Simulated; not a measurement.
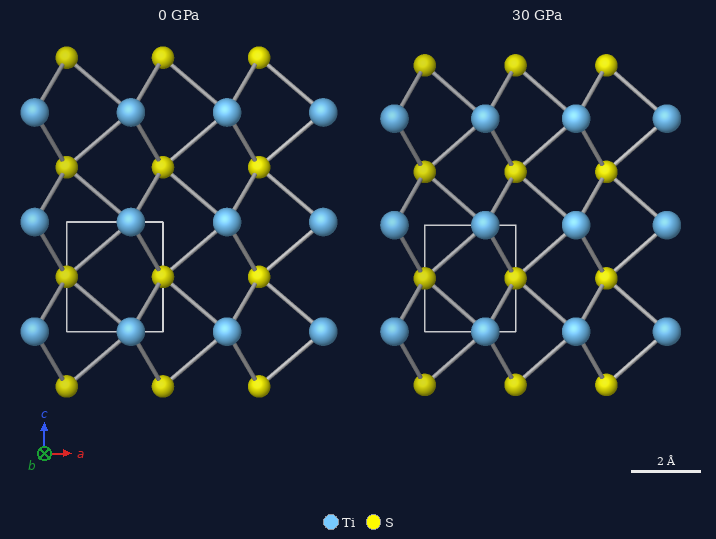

Crystalline TiS (set up in P-6m2), relaxed (cell and atoms) at several target pressures. The picture shows the first and the last member. A ball-and-stick model of the cell of the calculation, repeated 2 × 1 × 2 with one cell outlined, seen along the b axis.

Computed with an electronic-structure code: PBEsol, built-in PAW. Set-up: plane-wave cutoff 420 eV; k-point mesh 9 × 9 × 8; occupations fermi-dirac; smearing width 0.05 eV; no spin polarisation; cell and atoms relaxed; force threshold 0.01 eV/Å.

| pressure (GPa) | volume (Å³/atom) | a (Å) | c (Å) |
| --- | --- | --- | --- |
| 0 | 14.315 | 3.224 | 3.181 |
| 2 | ? | ? | ? |
| 5 | 13.888 | 3.185 | 3.161 |
| 10 | 13.517 | 3.151 | 3.143 |
| 20 | 12.903 | 3.093 | 3.114 |
| 30 | 12.399 | 3.043 | 3.092 |

**Estimate the missing row from the others, and compare with the calculation.**

Murnaghan's form V = V₀(1 + B′P/B₀)^(−1/B′), with V₀ = 14.315 Å³ from the row at zero pressure, fits the other rows with B₀ = 156 GPa and B′ = 3.90 (largest miss 0.002 Å³). At 2 GPa it gives 14.315 × (1 + 3.90 × 2/156)^(−1/3.90) = 14.137 Å³ per atom. The calculation gives 14.136 Å³/atom (a = 3.208 Å, c = 3.173 Å). The estimate is 0.001 Å³/atom too high. From the first member to the last: Ti–Ti 3.224 → 3.043 Å, S–Ti 2.448 → 2.340 Å, Ti–Ti 3.181 → 3.092 Å.

The whole series:

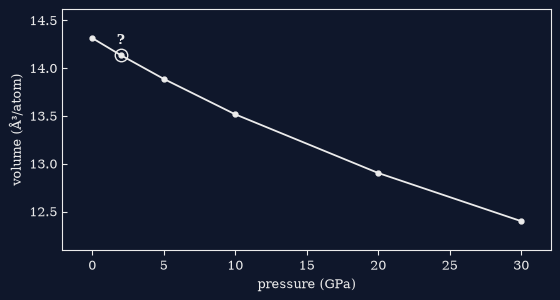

Whether another phase lies lower wasn't checked.

Run times: 6 timed runs behind this (PBEsol cell relaxation; inputs of 2 atoms) took 5.5 to 6.9 s of wall time each (median 5.9 s), on 2 threads of Arm Neoverse V2. Launch command: `dft run input.yaml --threads 2 --pin off --max-ram 5632MiB --backend cpu --events-out ev --progress --plain --runs-dir out`. The hosts were shared with other jobs. The program was a development build.
